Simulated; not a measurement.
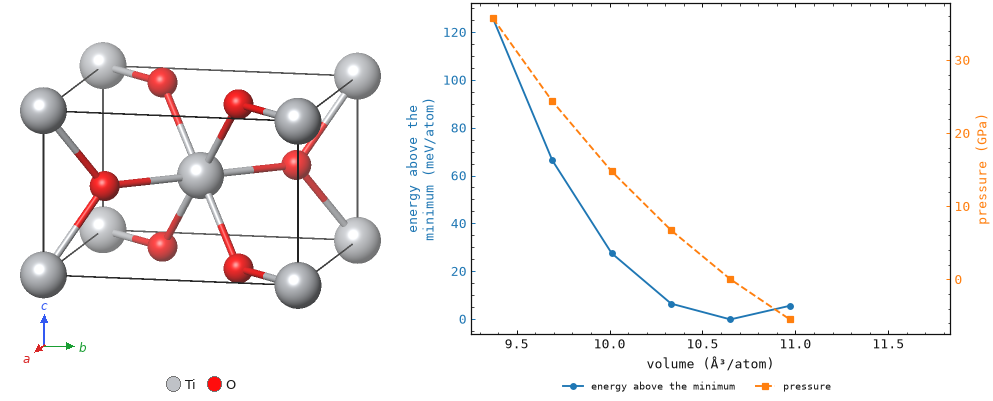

Plotted: energy above the minimum and pressure against volume for TiO₂, space group P4_2/mnm (No. 136). The conventional cell is drawn beside the plot.

Cell as given: a = 4.643 Å, b = 4.643 Å, c = 2.964 Å, α = 90.00°, β = 90.00°, γ = 90.00°; 6 atoms.

Computed with an electronic-structure code: third-order Birch-Murnaghan fit to density functional energies at scaled volumes of the given relaxed cell, shape and atoms relaxed at each volume (as far as symmetry leaves them free); energies count from the fitted minimum; plane waves with PAW datasets, Γ-centred k mesh. Level: PBE, no spin polarisation.

wave cutoff 420 eV; k mesh 6×6×10; occupations Gaussian; smearing width 0.02 eV.

The points at volume 11.289 Å³/atom and 11.715 Å³/atom are left out of the plot. What values does the calculation give there?

```csv
volume (Å³/atom),energy above the minimum (meV/atom),pressure (GPa)
11.289,21.0,-9.90
11.715,53.4,-14.28
```

Wall-clock times with 6 atoms in the input, where recorded: PBE fixed-volume relaxation (7 runs), 18 to 35 s each; PBE cell relaxation, 44 s. They ran on one thread of Arm Neoverse V2. Each time covers all that its run computed. The hosts were shared, and the program was a development build.
